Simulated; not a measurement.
Read the following structure.

```
CELL_PARAMETERS angstrom
3.42632 0.00000 0.00000
0.00000 5.97247 0.00000
0.00000 0.00000 4.15004
ATOMIC_POSITIONS crystal
Sn 0.00000 0.21669 0.50136
Sn 0.50000 0.78331 0.00136
O 0.00000 0.90841 0.74864
O 0.50000 0.09159 0.24864
```

What would you see if this were drawn?

Answer. The material is SnO. It belongs to space group Pmn2_1 (No. 31) and has a primitive orthorhombic lattice. Cell content 2 Sn, 2 O; Z = 2. Sn is linked to three O in a trigonal pyramidal arrangement at 2.11 to 2.14 Å. The coordination shell of O holds three Sn at 2.11 to 2.14 Å. The contacts within bonding distance build SnO layers parallel to (010).

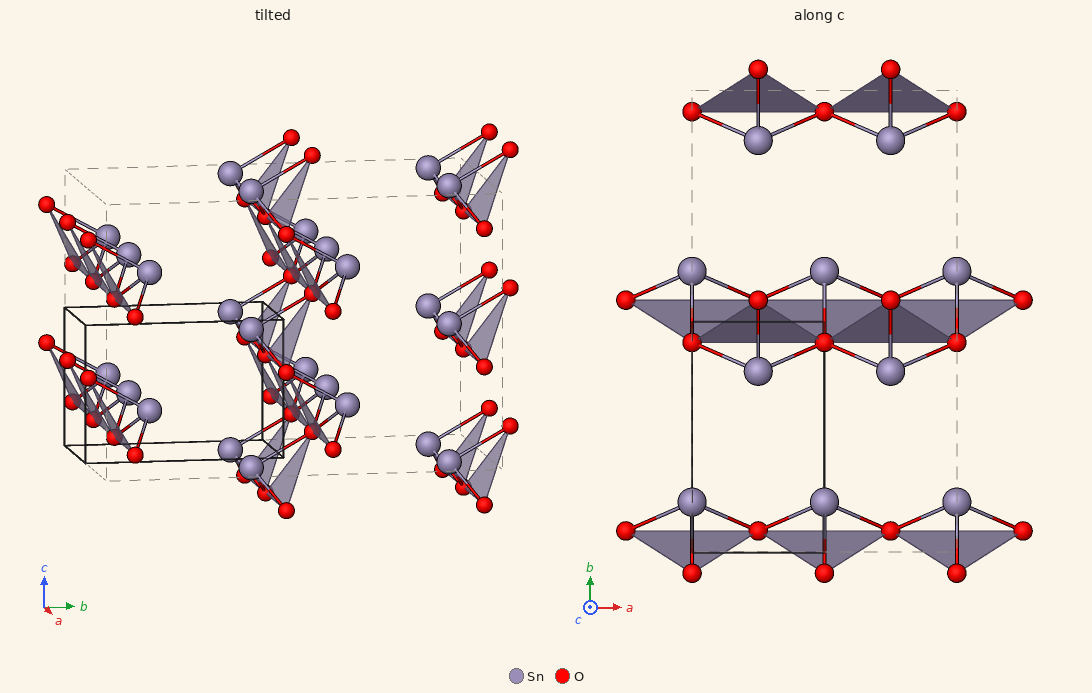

Crystal structure, polyhedral style, seen slightly off an axis and along the c axis. Shown are 2×2×2 repeats of the conventional unit cell, one of them outlined in solid lines. A few atoms beyond the faces are included.

Its origin is a structure listed in the Materials Project. The cell was then strained or its atoms displaced on purpose. The program was used for an electronic-structure calculation on it.

The r2SCAN single point behind this (4 atoms in its input) took 8 s on 4 threads of Intel Xeon Platinum 8375C (Ice Lake), with a peak memory of 0.59 GiB. The command was `dft run input.yaml --threads 4 --pin off --max-ram 4608MiB --backend cpu --events-out ev --progress --plain --runs-dir out`. The host was shared, so the time is rough. The program was a development build.
